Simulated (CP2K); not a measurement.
## CdSe: 6 runs along one coordinate

System: CdSe (Fm-3m, 2 atoms in the cell).
Method: Kohn-Sham DFT of a periodic cell, PBE, GTH-PBE with UZH-TZVP basis, no spin polarisation (CP2K 2026.2).

The 6 runs differ only in the geometry, by an even scaling of the cell at fixed fractional positions. The structure derives from a Materials Project entry.

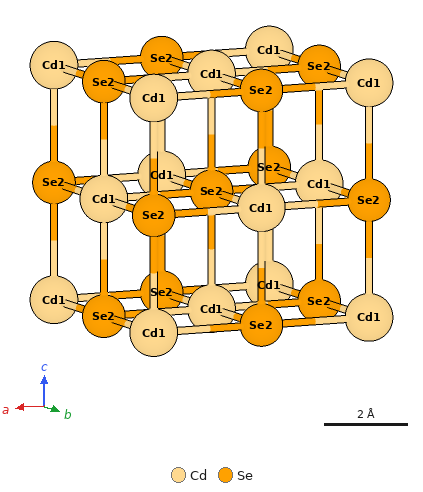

Figure 1. The structure of run 4 (ball-and-stick view of the cell 4 times as large as that of the calculation, set on its symmetry axes, seen at an oblique angle; atoms are numbered from 1 in the order of the input).

## Input of run 4
```
&GLOBAL
  PROJECT cdse_eos
  RUN_TYPE ENERGY_FORCE
  PRINT_LEVEL LOW
&END GLOBAL
&FORCE_EVAL
  METHOD QS
  STRESS_TENSOR ANALYTICAL
  &DFT
    BASIS_SET_FILE_NAME BASIS_MOLOPT_UZH
    POTENTIAL_FILE_NAME POTENTIAL_UZH
    WFN_RESTART_FILE_NAME previous-RESTART.kp
    &MGRID
      CUTOFF 450
      REL_CUTOFF 60
      NGRIDS 5
    &END MGRID
    &QS
      METHOD GPW
      EPS_DEFAULT 1.0E-10
    &END QS
    &KPOINTS
      SCHEME MONKHORST-PACK 8 8 8
      GAMMA_CENTERED T
      SYMMETRY T
      SYMMETRY_BACKEND SPGLIB
    &END KPOINTS
    &SCF
      SCF_GUESS RESTART
      EPS_SCF 1.0E-6
      MAX_SCF 100
      ADDED_MOS 10
      CHOLESKY OFF
      EPS_EIGVAL 1.0E-7
      &DIAGONALIZATION ON
        ALGORITHM STANDARD
      &END DIAGONALIZATION
      &MIXING ON
        METHOD BROYDEN_MIXING
        ALPHA 0.4
        BETA 1.5
        NBUFFER 8
      &END MIXING
      &SMEAR ON
        METHOD FERMI_DIRAC
        ELECTRONIC_TEMPERATURE 580.23
      &END SMEAR
    &END SCF
    &XC
      &XC_FUNCTIONAL
        &GGA_X_PBE
        &END GGA_X_PBE
        &GGA_C_PBE
        &END GGA_C_PBE
      &END XC_FUNCTIONAL
    &END XC
    &PRINT
      &KPOINTS ON
      &END KPOINTS
      &MULLIKEN ON
      &END MULLIKEN
      &MO ON
        ENERGIES T
        OCCUPATION_NUMBERS T
        &EACH
          QS_SCF 0
        &END EACH
        ADD_LAST NUMERIC
      &END MO
    &END PRINT
  &END DFT
  &SUBSYS
    &CELL
      ABC 4.0913076583 4.0913076583 4.0913076584
      ALPHA_BETA_GAMMA 60.0000000001 60.0000000013 60.0000000007
      PERIODIC XYZ
    &END CELL
    &COORD
      SCALED
      Cd  0.0000000000 0.0000000000 0.0000000000
      Se  0.5000000000 0.5000000000 0.5000000000
    &END COORD
    &KIND Cd
      BASIS_SET TZVP-MOLOPT-PBE-GTH-q12
      POTENTIAL GTH-PBE-q12
    &END KIND
    &KIND Se
      BASIS_SET TZVP-MOLOPT-PBE-GTH-q6
      POTENTIAL GTH-PBE-q6
    &END KIND
    &PRINT
      &ATOMIC_COORDINATES ON
      &END ATOMIC_COORDINATES
      &CELL ON
      &END CELL
    &END PRINT
  &END SUBSYS
  &PRINT
    &FORCES ON
    &END FORCES
    &STRESS_TENSOR ON
    &END STRESS_TENSOR
  &END PRINT
&END FORCE_EVAL
```

Command:
```bash
OMP_NUM_THREADS=1 cp2k.psmp -i cdse_eos.inp -o cdse_eos.out
```

Run 2 has the same physical settings and fractional positions; its lattice vectors (Å) are:
```
   4.009459    0.000000    0.000000
   2.004730    3.472294    0.000000
   2.004730    1.157431    3.273710
```

## Results, with one run withheld

| run | volume per atom (Å³) | free energy per atom, from the lowest run given (meV) | pressure (GPa) |
| --- | --- | --- | --- |
| 1 | 22.314 | 18.08 | 4.51 |
| 2 | 22.788 | ? | ? |
| 3 | 23.263 | 0.91 | 1.42 |
| 4 | 24.213 | 0.00 | −1.02 |
| 5 | 24.687 | 4.57 | −2.05 |
| 6 | 25.162 | 12.02 | −2.96 |

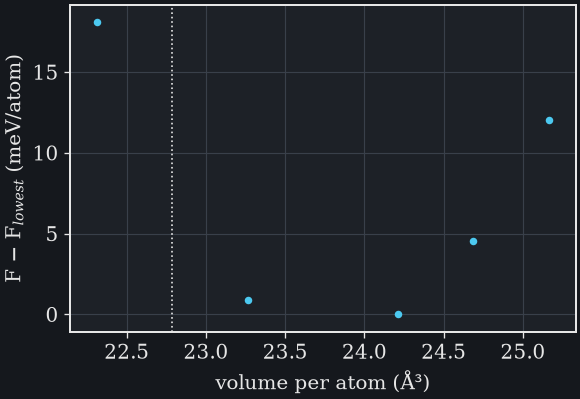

Figure 2. Free energy per atom of the runs given; the dotted line marks run 2.

What should run 2 give?

A cubic polynomial in V^(−2/3) (the Birch–Murnaghan form), fitted to the 5 runs given, misses them by under 0.01 meV per atom. With x = V^(−2/3) − 0.12055 Å⁻², it reads F = −1.2912 − 477.94 x + 6.8694e+05 x² + 2.1261e+06 x³ (meV per atom). At run 2 it gives 7.23 meV per atom, and the run itself gives 7.21. The slope of the fit gives a pressure −dF/dV of 2.87 GPa there, and the run prints 2.87 GPa. The fit has its minimum at 23.789 Å³ per atom, where V d²F/dV² gives 60.3 GPa: the bulk modulus at this level, since symmetry fixes the shape and the positions.

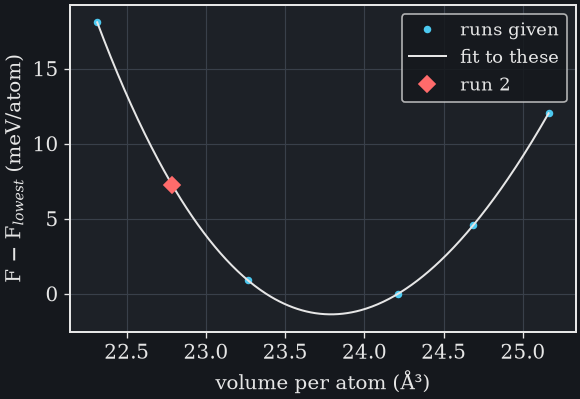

Figure 3. The fit and the withheld run.

## Some lines of the output (run 2)
```
[...]
 CELL| Volume [angstrom^3]:                                            45.576658
 CELL_REF| Volume [angstrom^3]:                                        45.576658
                        Smear method:                                FERMI_DIRAC
  Step     Update method      Time    Convergence         Total energy    Change
  Fermi energy:                                                 0.19617029722357
  Total energy:                                               -55.53295288579143
  Total energy (extrapolated to T->0):                        -55.53290861353682
 MO| E(Fermi):            0.196170 a.u.          5.338065 eV
 MO| Band gap:            0.086117 a.u.          2.343359 eV
 MO| Band gap:            0.089527 a.u.          2.436159 eV
 MO| Band gap:            0.129287 a.u.          3.518069 eV
 MO| Band gap:            0.164540 a.u.          4.477355 eV
```

Time and hardware: 6 timed runs behind this (PBE single point; inputs of 2 atoms) took 47 to 57 s of wall time each (median 52 s), on one thread of Arm Neoverse N1. The hosts were shared, so the times are rough.
